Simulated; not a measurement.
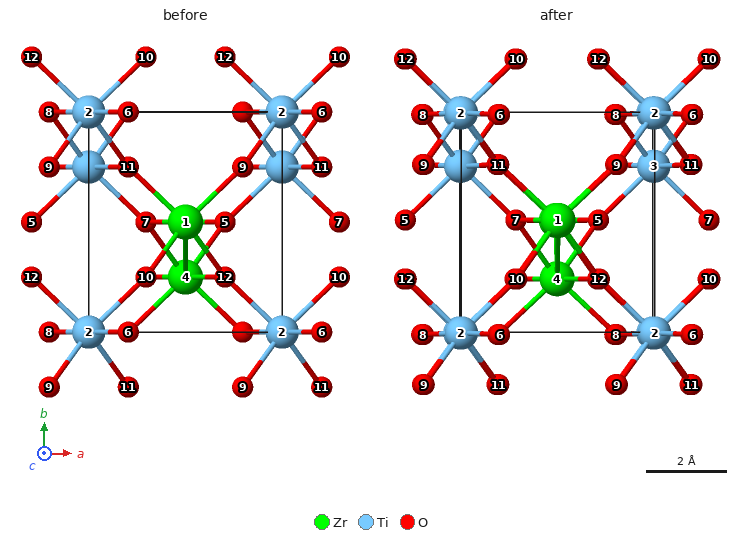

The structure of crystalline ZrTiO4 (set up in P2/c) before (left) and after (right) a relaxation, at one scale.

The picture is a ball-and-stick view of the cell of the calculation, seen along the c axis.

Case: 2 of 4 Zr sites taken by Ti, cell and atoms relaxed.

Method: DFT r2SCAN, scalar-relativistic, plane waves, PAW. (plane-wave cutoff 500 eV; k-point mesh 6 × 4 × 6; occupations gaussian; smearing width 0.02 eV; no spin polarisation; cell and atoms relaxed; force threshold 0.015 eV/Å; at most 60 steps)

Summarise the run.

Answer. Over 5 accepted moves (6 points after the start) the energy falls by 0.825 eV per cell of the calculation. The largest force component goes from 2.6 to 0.0044 eV/Å. The pressure goes from 3.05 to −0.01 GPa. The SCF was repeated once at an unchanged geometry on a basis and grid sized afresh for the cell, which shifted the energy by 0.3 meV per cell of the calculation at most. The largest moves relative to the cell, 0.081 Å, are those of O6, O8, O9 and O11. O11 goes along [−2 2 −1]. Largest moves by element: O 0.081 Å, Zr 0.042 Å, Ti 0.020 Å. The volume changes by +0.3 %, with a 5.509 → 5.488 Å (−0.4 %), b 5.509 → 5.508 Å (0.0 %), c 5.770 → 5.777 Å (+0.1 %), β 118.5° → 117.9°. Near-neighbour distances that change, for instance: Ti2–O11 2.002 → 1.919 Å, Zr1–O10 2.002 → 2.084 Å, Ti2–O10 2.002 → 1.945 Å, Zr1–O11 2.002 → 2.052 Å. Bond angles that change, for instance: Ti2–O6–Ti3 103.4° → 106.3°, O6–Ti3–O9 76.6° → 73.7°, Zr1–O12–Zr4 103.4° → 100.9°. The space group stays P2/c (No. 13). The run took 3 min on 2 threads of Intel(R) Xeon(R) Platinum 8488C (Sapphire Rapids) (shared host), peak memory 1.2 GiB.
